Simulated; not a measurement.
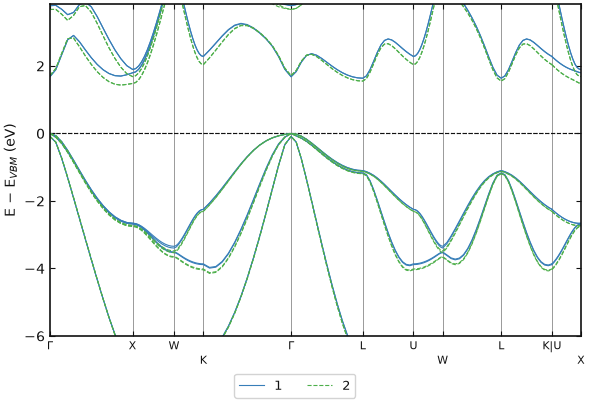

Band structures of zincblende GaP, space group F-43m, 2 atoms in the primitive cell (cubic a = 5.451 Å), by two methods on the same cell. Each is counted from its own valence-band top.

### Which curve is which? The methods: PBEsol+SOC, BLYP+SOC.

1 is BLYP+SOC; 2 is PBEsol+SOC. BLYP+SOC gives a gap of 1.64 eV along the path and PBEsol+SOC gives a gap of 1.43 eV along the path.

Settings. BLYP+SOC: built-in PAW, spin-orbit coupling, no magnetisation, 8×8×8 k mesh, 420 eV cutoff, fixed occupations. PBEsol+SOC: built-in PAW, spin-orbit coupling, no magnetisation, 6×6×6 k mesh, 420 eV cutoff, Fermi-Dirac smearing of 0.05 eV.

The cell is at −1 GPa in PBEsol+SOC and 6 GPa in BLYP+SOC. Measured GaP has its conduction bottom near X; the order of its valleys hangs on the functional and the volume. LDA, GGA and most meta-GGA functionals understate gaps. PBEsol+SOC: the PAW data sets were made with another functional. BLYP+SOC: the potentials were made for another functional.

Run times: of two timed runs behind this (inputs of 2 atoms), the shorter took 17 s of wall time and the longer 23 s, on 2 threads of Arm Neoverse V2 or Intel Xeon at 2.5 GHz (Skylake/Cascade Lake). For example: PBEsol band structure with spin-orbit coupling, 23 s. The hosts were shared with other jobs. The program was a development build.
